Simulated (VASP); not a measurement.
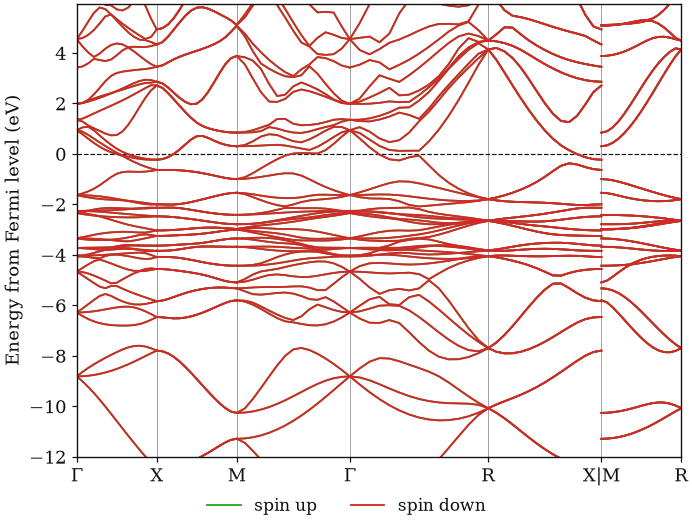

Describe the figure.

Band structure of NiSi, space group P2_13, 8 atoms in the cell (cubic a = 4.504 Å). Level of theory: PBE, VASP PAW PBE potentials, release 54 (Ni, Si), collinear spin, ferromagnetic start that ends with little or no moment, no spin-orbit coupling, 5×5×5 k mesh, 600 eV cutoff, Fermi-Dirac smearing of 0.05 eV; code VASP 6.6.1. Energies are counted from the Fermi level.

A metal: bands cross the Fermi level along this path. At R the nearest levels lie 1.80 eV below and 4.14 eV above the Fermi level.

The k mesh is thin for a metal, so its Fermi level is uncertain by some hundredths of an eV. The cell is a database's computed one. Bands are joined in order of energy, so crossings between the computed points show as kinks or gaps.

The PBE band structure behind this (8 atoms in its input) took 3.4 min (wall time) on one MPI rank of Intel Xeon 6975P-C (Granite Rapids). The command was `mpirun -np 1 vasp_std > vasp.out`. The host was shared with other jobs, which can slow a run.
